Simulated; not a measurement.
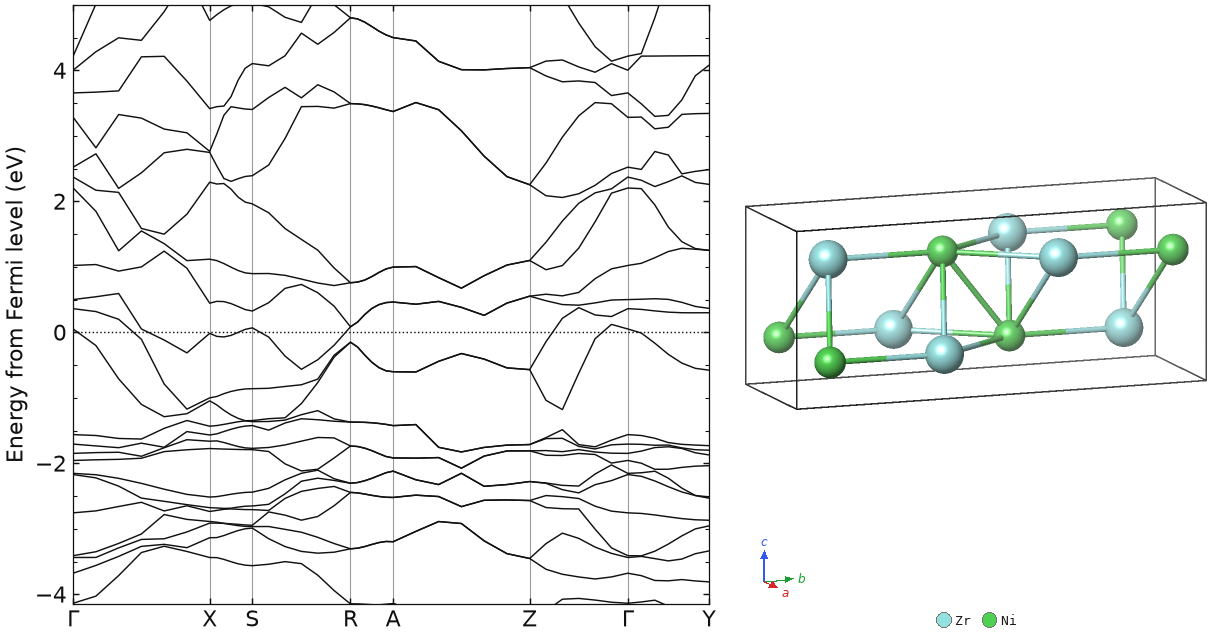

Band structure, beside the structure. Energies are counted from the Fermi level. The path runs straight from each named point to the next. The path has few k points, so lines between them are rough.

Structure: ZrNi, space group Cmcm (No. 63), 4 atoms in the primitive cell; a = 5.23 Å, b = 5.23 Å, c = 4.10 Å, α = 90.00°, β = 90.00°, γ = 143.59°.

LDA, all-electron LAPW, collinear spin, ferromagnetic start that ends with little or no moment, no spin-orbit coupling, 9×9×7 k mesh, Fermi-Dirac smearing of 0.05 eV.

Is there a gap at the Fermi level?

Answer. A metal: bands cross the Fermi level along this path.

Which levels at Z lie nearest to the Fermi level?

Answer. At Z the nearest levels lie 0.57 eV below and 0.55 eV above the Fermi level.

The cell is at −9 GPa in this functional. Bands are joined in order of energy, so crossings between the computed points show as kinks or gaps. In reduced coordinates of the cell that was run, X is (0.277, 0.277, 0), S is (0, 0.5, 0), R is (0, 0.5, 0.5), A is (0.277, 0.277, 0.5), Z is (0, 0, 0.5) and Y is (−0.5, 0.5, 0).

Cost: the LDA band structure behind this (4 atoms in its input) took 78 s of wall time on 4 threads of Arm Neoverse V1, with a peak memory of 1.3 GiB. Launch command: `dft run input.yaml --threads 4 --pin off --max-ram 12288MiB --backend cpu --events-out ev --progress --plain --runs-dir out`. The host was shared, and the program was a development build.
